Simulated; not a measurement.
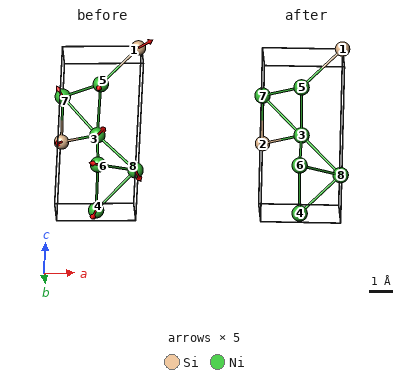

The structure of crystalline SiNi3 (set up in P1) (coarse preliminary run) before (left) and after (right) a relaxation, at one scale. The red arrows give the displacements (the part carried along by the change of the cell is left out), 5 times their true length.

A ball-and-stick model of the cell of the calculation, reduced to other axes, seen from a free direction. Lengths and directions refer to the drawn axes.

Computed with DFT PBE, scalar-relativistic, plane waves, PAW.

Input
```yaml
crystal:
  lattice:
    - [0.0330255434, 3.5074136927, 0.0017912463]
    - [0.0846800651, 0.0017912463, 3.458282519]
    - [7.0781959617, 0.0660510869, 0.1693601302]
  atoms:
    - { symbol: Si, position: [-0.0164524398, 0.0379888674, 0.0092238646] }
    - { symbol: Si, position: [0.0400132711, -0.0132979283, 0.5023830986] }
    - { symbol: Ni, position: [0.5366169199, 0.5187702074, 0.5144303397] }
    - { symbol: Ni, position: [0.4627187827, 0.4906048154, -0.0159270614] }
    - { symbol: Ni, position: [-0.0188933764, 0.492615507, 0.238519657] }
    - { symbol: Ni, position: [0.9822418448, 0.4766879647, 0.7504793282] }
    - { symbol: Ni, position: [0.4835695568, 0.9827240131, 0.262519653] }
    - { symbol: Ni, position: [0.5301854409, 1.0139065532, 0.7383711203] }
basis:
  ecutwfc: 420
kpoints:
  mp_grid: { grid: [6, 6, 4] }
hamiltonian:
  xc: pbe
scf:
  occupations: { method: gaussian, width: 0.2 }
  lower_state_search: "off"
output:
  forces: true
  stress: true
  eigenvalues: true
relax:
  adjacent_minimum: "off"
  f_tol: 0.025
  max_steps: 60
  cell: { stress_tol: 0.25 }
```

Run as
```bash
dft run input.yaml --threads 1 --pin off --max-ram 2560MiB --backend cpu --events-out ev --progress --plain --runs-dir out
```

Question: What changed between the two?

Answer: Over 3 accepted moves (4 points after the start) the energy falls by 0.808 eV per cell of the calculation. The largest force component goes from 1.7 to 0.00056 eV/Å. Pressure: 6.45 GPa at the start and 0.10 GPa at the end. The SCF was repeated once at an unchanged geometry on a basis and grid sized afresh for the cell, which shifted the energy by 0.1 meV per cell of the calculation at most. The largest moves relative to the cell, 0.18 Å, are those of Ni3 and Ni4. Ni3 goes roughly along [1 2 1]. By element the largest moves are Ni 0.18 Å, Si 0.16 Å. The drawn cell changes as follows: a 3.459 → 3.505 Å (+1.3 %), b 3.508 → 3.506 Å (0.0 %), c 7.081 → 7.013 Å (−0.9 %), α 88.9° → 90.0°, β 87.2° → 90.0°; the volume changes by +0.5 %. Among the contacts that change: Ni3–Ni5 2.790 → 2.480 Å, Si1–Ni6 2.733 → 2.479 Å, Ni6–Ni8 2.260 → 2.479 Å, Si1–Ni8 2.690 → 2.480 Å. The space group (tolerance 0.01 Å) goes from P1 (No. 1) to Pm-3m (No. 221). Cost: 6.9 min on 1 thread of Intel(R) Xeon(R) Processor @ 2.50GHz (Skylake/Cascade Lake) (shared host), peak memory 0.62 GiB.

Limits of the set-up: an element that often carries a moment was run without spin polarisation.
